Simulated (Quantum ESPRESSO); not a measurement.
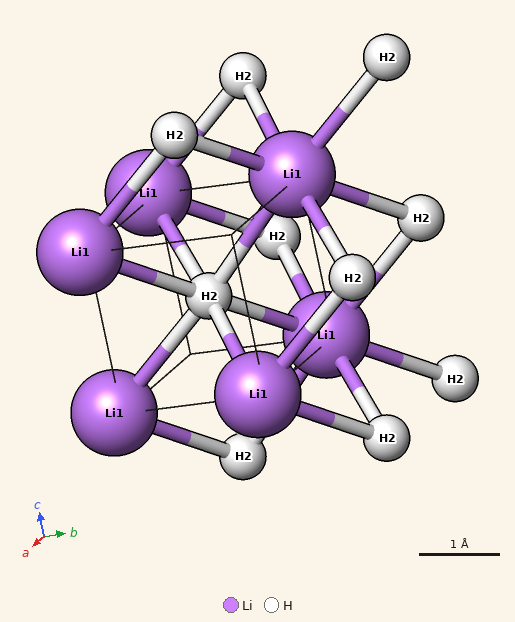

The starting structure (ball-and-stick view of the cell of the calculation, seen slightly off an axis; bonded neighbours outside the cell are drawn too; atoms are numbered from 1 in the order of the input). An atom can appear more than once, as a periodic image. Near neighbours in the periodic cell (some may lie outside the picture): Li has 6 H at 1.97 to 2.11 Å; H has 6 Li at 1.97 to 2.11 Å.

# Geometry relaxation, with input and output: LiH (part 1 of 2)

System: LiH (2 atoms in the cell).
Method: Kohn-Sham DFT of a periodic cell, SOGGA, unnamed-code NC SR PBE, no spin polarisation (Quantum ESPRESSO 7.5).

The structure derives from an entry of the Crystallography Open Database.

## The program's output
```
This program is part of the open-source Quantum ESPRESSO suite
     for quantum simulation of materials; please cite
         "P. Giannozzi et al., J. Phys.:Condens. Matter 21 395502 (2009);
         "P. Giannozzi et al., J. Phys.:Condens. Matter 29 465901 (2017);
         "P. Giannozzi et al., J. Chem. Phys. 152 154105 (2020);
          URL
     in publications or presentations arising from this work. More details at

     IMPORTANT: XC functional enforced from input :
     Exchange-correlation= XC-000I-000I-150L-130L-000I-000I
                           (   0   0 150 130   0   0   0)
     Any further DFT definition will be discarded
     Please, verify this is what you really want

     G-vector sticks info
     --------------------
     sticks:   dense  smooth     PW     G-vecs:    dense   smooth      PW
     Sum         625     625    199                10177    10177    1807

     Using Slab Decomposition

     bravais-lattice index     =            0
     lattice parameter (alat)  =       5.4432  a.u.
     unit-cell volume          =     114.0354 (a.u.)^3
     number of atoms/cell      =            2
     number of atomic types    =            2
     number of electrons       =         4.00
     number of Kohn-Sham states=            7
     kinetic-energy cutoff     =      76.0000  Ry
     charge density cutoff     =     304.0000  Ry
     scf convergence threshold =      4.0E-10
     mixing beta               =       0.5000
     number of iterations used =            8  plain     mixing
     energy convergence thresh.=      1.0E-05
     force convergence thresh. =      4.0E-04
     Exchange-correlation= XC-000I-000I-150L-130L-000I-000I
                           (   0   0 150 130   0   0   0)
     nstep                     =           40

     celldm(1)=   5.443166  celldm(2)=   0.000000  celldm(3)=   0.000000
     celldm(4)=   0.000000  celldm(5)=   0.000000  celldm(6)=   0.000000

     crystal axes: (cart. coord. in units of alat)
               a(1) = (   0.000000   0.707107   0.707107 )
               a(2) = (   0.707107   0.000000   0.707107 )
               a(3) = (   0.707107   0.707107   0.000000 )

     reciprocal axes: (cart. coord. in units 2 pi/alat)
               b(1) = ( -0.707107  0.707107  0.707107 )
               b(2) = (  0.707107 -0.707107  0.707107 )
               b(3) = (  0.707107  0.707107 -0.707107 )

     PseudoPot. # 1 for Li read from file:
     Li.upf
     Pseudo is Norm-conserving, Zval =  3.0
    unnamed make-channels, of a published file: Generated using ONCVPSP code by D. R.
     Using radial grid of 1944 points,  4 beta functions with:
                l(1) =   0
                l(2) =   0
                l(3) =   1
                l(4) =   1

     PseudoPot. # 2 for H  read from file:
     H.upf
     Pseudo is Norm-conserving, Zval =  1.0
    unnamed make-channels, of a published file: Generated using ONCVPSP code by D. R.
     Using radial grid of 1166 points,  3 beta functions with:
                l(1) =   0
                l(2) =   0
                l(3) =   1

     atomic species   valence    mass     pseudopotential
     Li                3.00     6.94000     Li( 1.00)
     H                 1.00     1.00800     H ( 1.00)

     No symmetry found

   Cartesian axes

     site n.     atom                  positions (alat units)
         1        Li     tau(   1) = (  -0.0176402   0.0247601  -0.0167026  )
         2        H      tau(   2) = (   0.6933550   0.7075706   0.7013085  )

     number of k points=   666  Fermi-Dirac smearing, width (Ry)=  0.0037

     Number of k-points >= 100: set verbosity='high' to print them.

     Dense  grid:    10177 G-vectors     FFT dimensions: (  32,  32,  32)

     WARNING: libxc functional with ID  130 depends
      on external parameters: check the user_guide of
      QE if you need to modify them or to check their
      default values.

     Initial potential from superposition of free atoms

     starting charge       3.9954, renormalised to       4.0000
     Starting wfcs are    3 randomized atomic wfcs +    4 random wfcs

     Self-consistent Calculation

     iteration #  1     ecut=    76.00 Ry     beta= 0.50
     Davidson diagonalization with overlap
     ethr =  1.00E-02,  avg # of iterations =  6.1

     Threshold (ethr) on eigenvalues was too large:
     Diagonalizing with lowered threshold

     Davidson diagonalization with overlap
     ethr =  9.94E-04,  avg # of iterations =  1.0

     total energy              =     -15.54838117 Ry
     estimated scf accuracy    <       0.03981589 Ry

     iteration #  2     ecut=    76.00 Ry     beta= 0.50
     Davidson diagonalization with overlap
     ethr =  9.95E-04,  avg # of iterations =  1.0

     total energy              =     -15.54869706 Ry
     estimated scf accuracy    <       0.00383182 Ry

     iteration #  3     ecut=    76.00 Ry     beta= 0.50
     Davidson diagonalization with overlap
     ethr =  9.58E-05,  avg # of iterations =  1.5

     total energy              =     -15.54912498 Ry
     estimated scf accuracy    <       0.00002346 Ry

     iteration #  4     ecut=    76.00 Ry     beta= 0.50
     Davidson diagonalization with overlap
     ethr =  5.87E-07,  avg # of iterations =  3.1

     total energy              =     -15.54912721 Ry
     estimated scf accuracy    <       0.00000017 Ry

     iteration #  5     ecut=    76.00 Ry     beta= 0.50
     Davidson diagonalization with overlap
     ethr =  4.14E-09,  avg # of iterations =  1.5

     total energy              =     -15.54912723 Ry
     estimated scf accuracy    <          9.8E-09 Ry

     iteration #  6     ecut=    76.00 Ry     beta= 0.50
     Davidson diagonalization with overlap
     ethr =  2.45E-10,  avg # of iterations =  1.0

     End of self-consistent calculation

     Number of k-points >= 100: set verbosity='high' to print the bands.

     the Fermi energy is     1.9239 ev

!    total energy              =     -15.54912723 Ry
     estimated scf accuracy    <          1.5E-10 Ry
     smearing contrib. (-TS)   =      -0.00000000 Ry
     internal energy E=F+TS    =     -15.54912723 Ry

     The total energy is F=E-TS. E is the sum of the following terms:
     one-electron contribution =      -8.10785540 Ry
     hartree contribution      =       3.33354238 Ry
     xc contribution           =      -3.97172778 Ry
     ewald contribution        =      -6.80308643 Ry

     convergence has been achieved in   6 iterations

     Forces acting on atoms (cartesian axes, Ry/au):

     atom    1 type  1   force =     0.00044572   -0.00294337    0.00126265
     atom    2 type  2   force =    -0.00044572    0.00294337   -0.00126265

     Total force =     0.004573     Total SCF correction =     0.000001

     BFGS Geometry Optimization
     Energy error            =      2.1E-05 Ry
     Gradient error          =      2.9E-03 Ry/Bohr

     number of scf cycles    =   1
     number of bfgs steps    =   0

     energy             new  =     -15.5491272282 Ry

     new trust radius        =       0.0032336321 bohr
     new conv_thr            =       0.0000000004 Ry

ATOMIC_POSITIONS (angstrom)
Li              -0.0505749357        0.0697612750       -0.0474419040
H                1.9969034194        2.0396436710        2.0193804822

     NEW-OLD atomic charge density approx. for the potential

     Self-consistent Calculation

     iteration #  1     ecut=    76.00 Ry     beta= 0.50
     Davidson diagonalization with overlap
     ethr =  1.00E-06,  avg # of iterations =  2.0

     Threshold (ethr) on eigenvalues was too large:
     Diagonalizing with lowered threshold

     Davidson diagonalization with overlap
     ethr =  1.06E-08,  avg # of iterations =  1.0

     total energy              =     -15.54914768 Ry
     estimated scf accuracy    <       0.00000042 Ry

     iteration #  2     ecut=    76.00 Ry     beta= 0.50
     Davidson diagonalization with overlap
     ethr =  1.05E-08,  avg # of iterations =  1.0

     total energy              =     -15.54914766 Ry
     estimated scf accuracy    <       0.00000008 Ry

     iteration #  3     ecut=    76.00 Ry     beta= 0.50
     Davidson diagonalization with overlap
     ethr =  1.98E-09,  avg # of iterations =  1.0

     End of self-consistent calculation

     Number of k-points >= 100: set verbosity='high' to print the bands.

     the Fermi energy is     1.9235 ev

!    total energy              =     -15.54914766 Ry
     estimated scf accuracy    <          5.0E-11 Ry
     smearing contrib. (-TS)   =      -0.00000000 Ry
     internal energy E=F+TS    =     -15.54914766 Ry

     The total energy is F=E-TS. E is the sum of the following terms:
     one-electron contribution =      -8.10750805 Ry
     hartree contribution      =       3.33334832 Ry
     xc contribution           =      -3.97169691 Ry
     ewald contribution        =      -6.80329103 Ry

     convergence has been achieved in   3 iterations

     Forces acting on atoms (cartesian axes, Ry/au):

     atom    1 type  1   force =     0.00042789   -0.00280488    0.00121050
     atom    2 type  2   force =    -0.00042789    0.00280488   -0.00121050

     Total force =     0.004363     Total SCF correction =     0.000017
     Energy error            =      2.0E-05 Ry
     Gradient error          =      2.8E-03 Ry/Bohr

     number of scf cycles    =   2
     number of bfgs steps    =   1

     energy             old  =     -15.5491272282 Ry
     energy             new  =     -15.5491476613 Ry

     CASE: energy            _new < energy            _old

     WARNING: bfgs curvature condition failed, Theta= 0.839
     new trust radius        =       0.0035569953 bohr
     new conv_thr            =            8.2E-12 Ry

ATOMIC_POSITIONS (angstrom)
Li              -0.0503145654        0.0680489698       -0.0467048834
H                1.9966430491        2.0413559762        2.0186434616

     NEW-OLD atomic charge density approx. for the potential

     Self-consistent Calculation

     iteration #  1     ecut=    76.00 Ry     beta= 0.50
     Davidson diagonalization with overlap
     ethr =  1.00E-06,  avg # of iterations =  3.0

     Threshold (ethr) on eigenvalues was too large:
     Diagonalizing with lowered threshold

     Davidson diagonalization with overlap
     ethr =  1.26E-08,  avg # of iterations =  1.0

     total energy              =     -15.54916905 Ry
     estimated scf accuracy    <       0.00000051 Ry

     iteration #  2     ecut=    76.00 Ry     beta= 0.50
     Davidson diagonalization with overlap
     ethr =  1.27E-08,  avg # of iterations =  1.0

     total energy              =     -15.54916902 Ry
     estimated scf accuracy    <       0.00000010 Ry

     iteration #  3     ecut=    76.00 Ry     beta= 0.50
     Davidson diagonalization with overlap
     ethr =  2.39E-09,  avg # of iterations =  1.0

     total energy              =     -15.54916903 Ry
     estimated scf accuracy    <          6.4E-11 Ry

     iteration #  4     ecut=    76.00 Ry     beta= 0.50
     Davidson diagonalization with overlap
     ethr =  1.60E-12,  avg # of iterations =  2.0

     End of self-consistent calculation

     Number of k-points >= 100: set verbosity='high' to print the bands.

     the Fermi energy is     1.9231 ev

!    total energy              =     -15.54916903 Ry
     estimated scf accuracy    <          8.3E-13 Ry
     smearing contrib. (-TS)   =      -0.00000000 Ry
     internal energy E=F+TS    =     -15.54916903 Ry

     The total energy is F=E-TS. E is the sum of the following terms:
     one-electron contribution =      -8.10714185 Ry
     hartree contribution      =       3.33314096 Ry
     xc contribution           =      -3.97166277 Ry
     ewald contribution        =      -6.80350537 Ry

     convergence has been achieved in   4 iterations

     Forces acting on atoms (cartesian axes, Ry/au):

     atom    1 type  1   force =     0.00040803   -0.00265382    0.00115269
     atom    2 type  2   force =    -0.00040803    0.00265382   -0.00115269

     Total force =     0.004132     Total SCF correction =     0.000000
     Energy error            =      2.1E-05 Ry
     Gradient error          =      2.7E-03 Ry/Bohr

     number of scf cycles    =   3
     number of bfgs steps    =   2

     energy             old  =     -15.5491476613 Ry
     energy             new  =     -15.5491690280 Ry

     CASE: energy            _new < energy            _old

     new trust radius        =       0.0053354930 bohr
     new conv_thr            =            8.5E-12 Ry

ATOMIC_POSITIONS (angstrom)
Li              -0.0499217368        0.0654830571       -0.0455942594
H                1.9962502205        2.0439218889        2.0175328376

     NEW-OLD atomic charge density approx. for the potential

     Self-consistent Calculation

     iteration #  1     ecut=    76.00 Ry     beta= 0.50
     Davidson diagonalization with overlap
     ethr =  1.00E-06,  avg # of iterations =  3.0

     Threshold (ethr) on eigenvalues was too large:
     Diagonalizing with lowered threshold

     Davidson diagonalization with overlap
     ethr =  2.84E-08,  avg # of iterations =  1.0

     total energy              =     -15.54919896 Ry
     estimated scf accuracy    <       0.00000115 Ry

     iteration #  2     ecut=    76.00 Ry     beta= 0.50
     Davidson diagonalization with overlap
     ethr =  2.86E-08,  avg # of iterations =  1.0

     total energy              =     -15.54919891 Ry
     estimated scf accuracy    <       0.00000022 Ry

     iteration #  3     ecut=    76.00 Ry     beta= 0.50
     Davidson diagonalization with overlap
     ethr =  5.39E-09,  avg # of iterations =  1.0

     total energy              =     -15.54919891 Ry
     estimated scf accuracy    <          1.4E-10 Ry

     iteration #  4     ecut=    76.00 Ry     beta= 0.50
     Davidson diagonalization with overlap
     ethr =  3.51E-12,  avg # of iterations =  2.0

     End of self-consistent calculation

     Number of k-points >= 100: set verbosity='high' to print the bands.

     the Fermi energy is     1.9226 ev

!    total energy              =     -15.54919891 Ry
     estimated scf accuracy    <          1.7E-12 Ry
     smearing contrib. (-TS)   =      -0.00000000 Ry
     internal energy E=F+TS    =     -15.54919891 Ry

     The total energy is F=E-TS. E is the sum of the following terms:
     one-electron contribution =      -8.10662794 Ry
     hartree contribution      =       3.33285031 Ry
     xc contribution           =      -3.97161542 Ry
     ewald contribution        =      -6.80380587 Ry

     convergence has been achieved in   4 iterations

     Forces acting on atoms (cartesian axes, Ry/au):

     atom    1 type  1   force =     0.00037777   -0.00242940    0.00106504
     atom    2 type  2   force =    -0.00037777    0.00242940   -0.00106504

     Total force =     0.003789     Total SCF correction =     0.000001
     Energy error            =      3.0E-05 Ry
     Gradient error          =      2.4E-03 Ry/Bohr

     number of scf cycles    =   4
     number of bfgs steps    =   3

     energy             old  =     -15.5491690280 Ry
     energy             new  =     -15.5491989137 Ry

     CASE: energy            _new < energy            _old

     new trust radius        =       0.0080032395 bohr
     new conv_thr            =            1.2E-11 Ry

ATOMIC_POSITIONS (angstrom)
Li              -0.0493293544        0.0616376986       -0.0439213448
H                1.9956578381        2.0477672474        2.0158599230

     NEW-OLD atomic charge density approx. for the potential

     Self-consistent Calculation

     iteration #  1     ecut=    76.00 Ry     beta= 0.50
     Davidson diagonalization with overlap
     ethr =  1.00E-06,  avg # of iterations =  3.1

     Threshold (ethr) on eigenvalues was too large:
     Diagonalizing with lowered threshold

     Davidson diagonalization with overlap
     ethr =  6.41E-08,  avg # of iterations =  1.0

     total energy              =     -15.54923902 Ry
     estimated scf accuracy    <       0.00000258 Ry

     iteration #  2     ecut=    76.00 Ry     beta= 0.50
     Davidson diagonalization with overlap
     ethr =  6.45E-08,  avg # of iterations =  1.0

     total energy              =     -15.54923890 Ry
     estimated scf accuracy    <       0.00000049 Ry

     iteration #  3     ecut=    76.00 Ry     beta= 0.50
     Davidson diagonalization with overlap
     ethr =  1.21E-08,  avg # of iterations =  1.0

     total energy              =     -15.54923892 Ry
     estimated scf accuracy    <          3.1E-10 Ry

     iteration #  4     ecut=    76.00 Ry     beta= 0.50
     Davidson diagonalization with overlap
     ethr =  7.73E-12,  avg # of iterations =  2.0

     End of self-consistent calculation

     Number of k-points >= 100: set verbosity='high' to print the bands.

     the Fermi energy is     1.9220 ev

!    total energy              =     -15.54923892 Ry
     estimated scf accuracy    <          3.1E-12 Ry
     smearing contrib. (-TS)   =      -0.00000000 Ry
     internal energy E=F+TS    =     -15.54923892 Ry

     The total energy is F=E-TS. E is the sum of the following terms:
     one-electron contribution =      -8.10593758 Ry
     hartree contribution      =       3.33245988 Ry
     xc contribution           =      -3.97155187 Ry
     ewald contribution        =      -6.80420935 Ry

     convergence has been achieved in   4 iterations

     Forces acting on atoms (cartesian axes, Ry/au):

     atom    1 type  1   force =     0.00033161   -0.00209760    0.00093212
     atom    2 type  2   force =    -0.00033161    0.00209760   -0.00093212

     Total force =     0.003280     Total SCF correction =     0.000002
     Energy error            =      4.0E-05 Ry
     Gradient error          =      2.1E-03 Ry/Bohr

     number of scf cycles    =   5
     number of bfgs steps    =   4

     energy             old  =     -15.5491989137 Ry
     energy             new  =     -15.5492389162 Ry

     CASE: energy            _new < energy            _old

     new trust radius        =       0.0120048592 bohr
     new conv_thr            =            1.6E-11 Ry

ATOMIC_POSITIONS (angstrom)
Li              -0.0484365361        0.0558744175       -0.0414025678
H                1.9947650198        2.0535305285        2.0133411460

     NEW-OLD atomic charge density approx. for the potential

     Self-consistent Calculation
```

Run time: the SOGGA relaxation behind this (2 atoms in its input) took 4.1 min (wall time) on one thread of AMD EPYC 7B13 (Zen 3). The command was `OMP_NUM_THREADS=1 pw.x -in pw.in > pw.out`. The host was shared, so the time is rough.
